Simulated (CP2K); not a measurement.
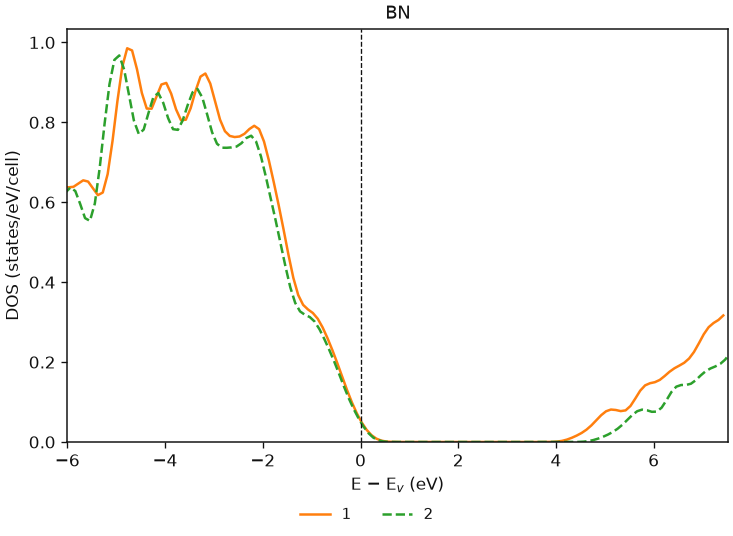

Total densities of states of zincblende BN, space group F-43m, 2 atoms in the primitive cell (cubic a = 3.626 Å), by two methods on the same cell. The DOS curves are built from the levels of the k mesh with Gaussians 0.55 eV wide, which also blur the band edges; ripples of that width can come from the mesh. Each is counted from its own valence-band top.

Q: Which curve is which? The methods: LDA, r2SCAN.

A: 1 is LDA; 2 is r2SCAN. LDA gives a gap of 4.37 eV and r2SCAN gives a gap of 4.98 eV.

Settings. LDA: GTH_POTENTIALS N GTH-PADE-q5, B GTH-PADE-q3; TZVP-MOLOPT-PBE-GTH basis, no spin polarisation, no spin-orbit coupling, 13×13×13 k mesh, Fermi-Dirac smearing of 0.05 eV (CP2K 2026.2). r2SCAN: POTENTIAL_UZH N GTH-SCAN-q5, B GTH-SCAN-q3; TZVP-MOLOPT-SCAN-GTH basis, no spin polarisation, no spin-orbit coupling, 13×13×13 k mesh, Fermi-Dirac smearing of 0.026 eV (CP2K).

Gaps are the smallest over all k points computed. The cell is at −13 GPa in LDA and −5 GPa in r2SCAN. The basis of atomic orbitals isn't converged, which shifts gaps and empty levels. LDA, GGA and most meta-GGA functionals understate gaps. The usual form of BN is layered hexagonal.

Wall-clock times with 2 atoms in the input: LDA band structure, 53 s on 2 threads of Arm Neoverse V2; r2SCAN band structure, 5.8 min on one thread of AMD EPYC 7R43 (Zen 3). Launch command of the longer: `OMP_NUM_THREADS=1 cp2k.psmp -i bn_bands.inp -o bn_bands.out`. The times give a sense of scale, and aren't a controlled comparison. The hosts were shared with other jobs.
